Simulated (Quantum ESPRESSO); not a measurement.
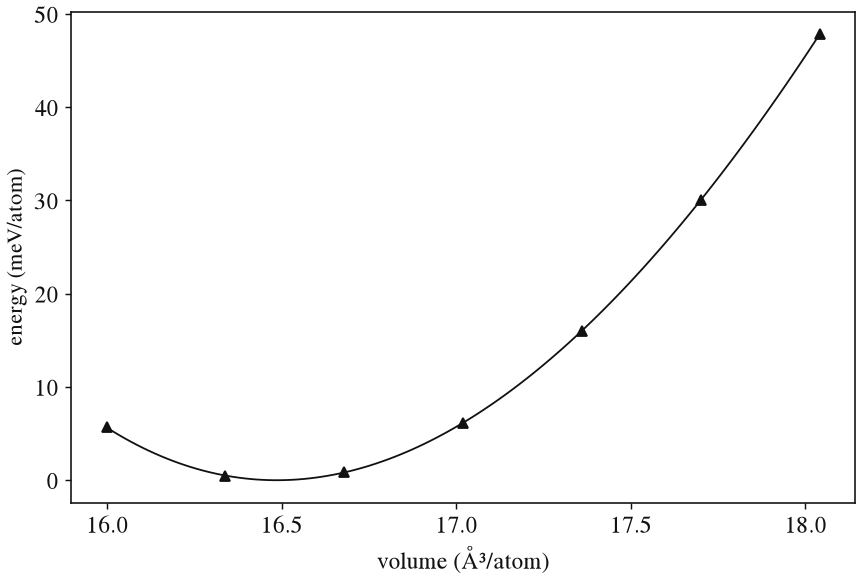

Plotted: energy against volume for Ti, space group P6/mmm (No. 191).

Structure:
```xyz
3
Lattice="4.5674 0.0000 0.0000 -2.2837 3.9555 0.0000 0.0000 0.0000 2.8262" Properties=species:S:1:pos:R:3 pbc="T T T"
Ti    2.2837    1.3185    1.4131
Ti    0.0000    2.6370    1.4131
Ti    0.0000    0.0000    0.0000
```

How it was computed, with Quantum ESPRESSO 7.5: plane-wave DFT, no spin polarisation; energies at scaled volumes of the given cell, shape and fractions fixed, counted from the fit's minimum, third-order Birch-Murnaghan fit. Level: PBEsol.

k mesh 7×7×9; occupations Fermi–Dirac; smearing width 0.05 eV; potentials PseudoDojo 0.4.1 SR PBEsol standard; wave cutoff 1143 eV; density cutoff 4572 eV.

From this curve and the settings, what does the calculation give for the pressure at the same points?

The pressure falls from 3.78 GPa at volume 16.00 Å³/atom to −9.21 GPa at 18.04 Å³/atom, and changes sign near 16.49 Å³/atom.

| volume (Å³/atom) | pressure (GPa) |
| --- | --- |
| 16.00 | 3.78 |
| 16.34 | 1.08 |
| 16.68 | −1.38 |
| 17.02 | −3.63 |
| 17.36 | −5.67 |
| 17.70 | −7.52 |
| 18.04 | −9.21 |

Caveats: the atomic fractions, and in a volume scan the shape, are frozen while scaling, which makes layered, chain and framework solids too stiff.

Cost: the PBEsol equation of state behind this (3 atoms in its input) needed 12 min of wall time on one thread of Arm Neoverse V1. The command was `OMP_NUM_THREADS=1 pw.x -in pw.in > pw.out`. The host was shared with other jobs.
